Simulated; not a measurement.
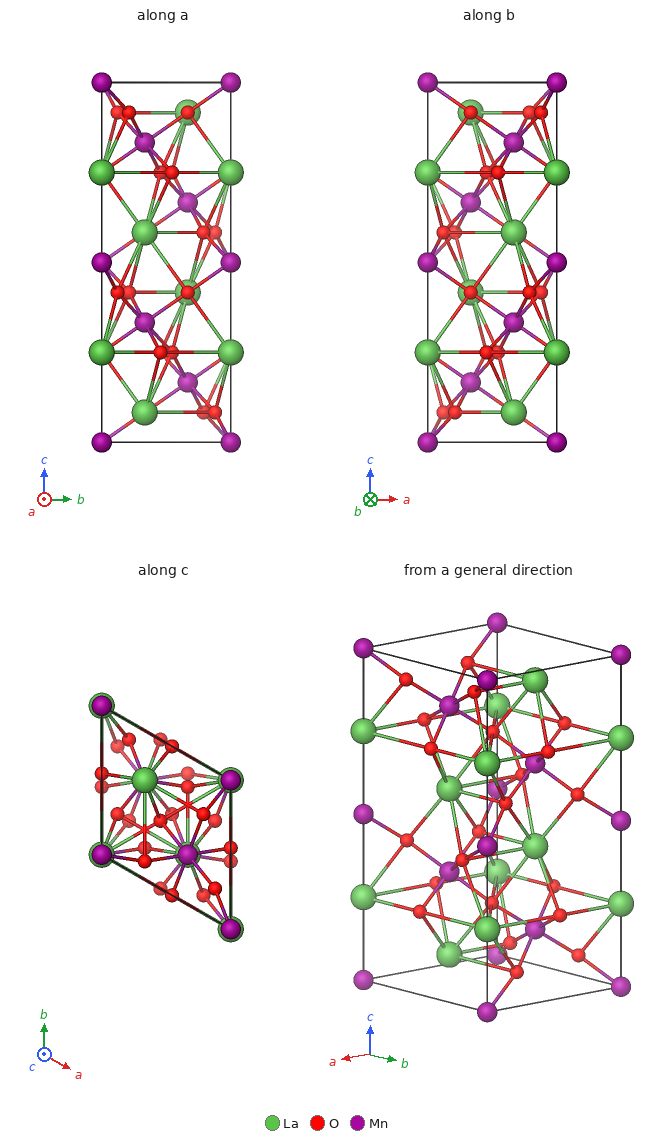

An orthographic ball-and-stick view of the structure, along the a axis, along the b axis, along the c axis and from a general direction. The parallelepiped is the conventional unit cell.

Bonding distances used: La–O up to 3.20 Å, Mn–O up to 2.50 Å (cut-off distances).

The composition is LaMnO3.

Q: Give the coordination environment of O.

A: Each O has four La and two Mn in a distorted octahedral arrangement.

Q: In how many dimensions do the bonds extend?

A: The bonds build a three-dimensional framework.

The model is a structure as deposited in the Crystallography Open Database, scaled to 103.0 % of the listed volume; its atoms and cell weren't optimised. It was run through an electronic-structure code as a DFT input.

At this level of theory the cell isn't at rest (stretched, at -12 GPa), so its distances can differ from those at equilibrium, the more so the softer the solid.

The run behind this (10 atoms in its input) took 88 s (wall time) on one thread (processor not recorded). The program was a development build.
